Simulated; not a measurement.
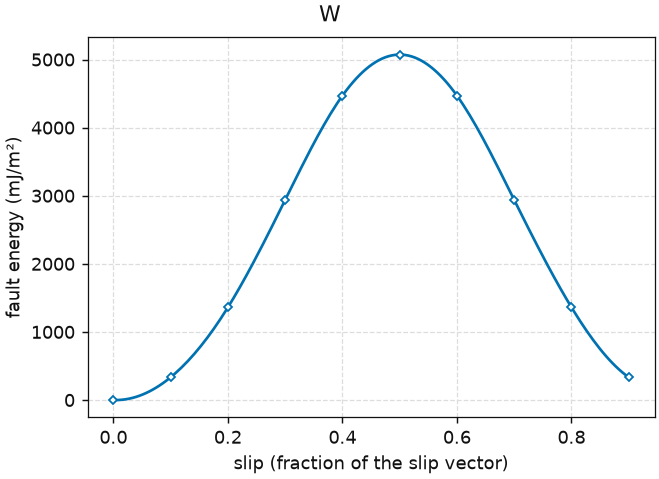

Plotted: fault energy against slip for W, space group Im-3m (No. 229).

Structure:
```
CELL_PARAMETERS angstrom
-1.59730 1.59730 -1.59730
-1.59730 -1.59730 1.59730
0.00000 6.38920 6.38920
ATOMIC_POSITIONS crystal
W 0.00000 0.00000 0.87500
W 0.50000 0.50000 0.12500
W 0.00000 0.00000 0.37500
W 0.50000 0.50000 0.62500
```

How it was computed, with an electronic-structure code: rigid slide of a crystal across a plane by tilting cell vector c, one fault a cell, unrelaxed, by plane-wave density functional theory with PAW datasets, free energies less that of the undisturbed cell; scalar-relativistic. Level: PBE, no spin polarisation.

wave cutoff 420 eV; k mesh 18×18×5; occupations Gaussian; smearing width 0.15 eV; k shift (0, 0, 0) (mesh steps); start as given; height of the cut 0 (fraction of cell vector c); slip vector (1, 1) (multiples of cell vectors a and b).

The points at slip 0.6, 0.7, 0.8 and 0.9 follow from computed ones by symmetry.

From this curve and the settings, what does the calculation give for the shear traction at the same points?

The shear traction goes from 0 GPa at slip 0.0 to −21 GPa at 0.9, not monotonically, with a high of 53 GPa at 0.3 and a low of −53 GPa at 0.7.

```tsv
slip (fraction of the slip vector)	shear traction (GPa)
0.0	0
0.1	21
0.2	42
0.3	53
0.4	37
0.5	0
0.6	-37
0.7	-53
0.8	-42
0.9	-21
```

Caveats: atoms far too close at some points of the scan; reference crystal is not relaxed.

Timing: 6 of the runs behind this (PBE single point; inputs of 4 atoms) needed 17 to 26 s of wall time each (median 22 s), on 2 threads of Arm Neoverse V1. Launch command: `dft run input.yaml --threads 2 --pin off --max-ram 5120MiB --backend cpu --events-out ev --progress --plain --runs-dir out`. The hosts were shared, so the times are rough. The program was a development build.
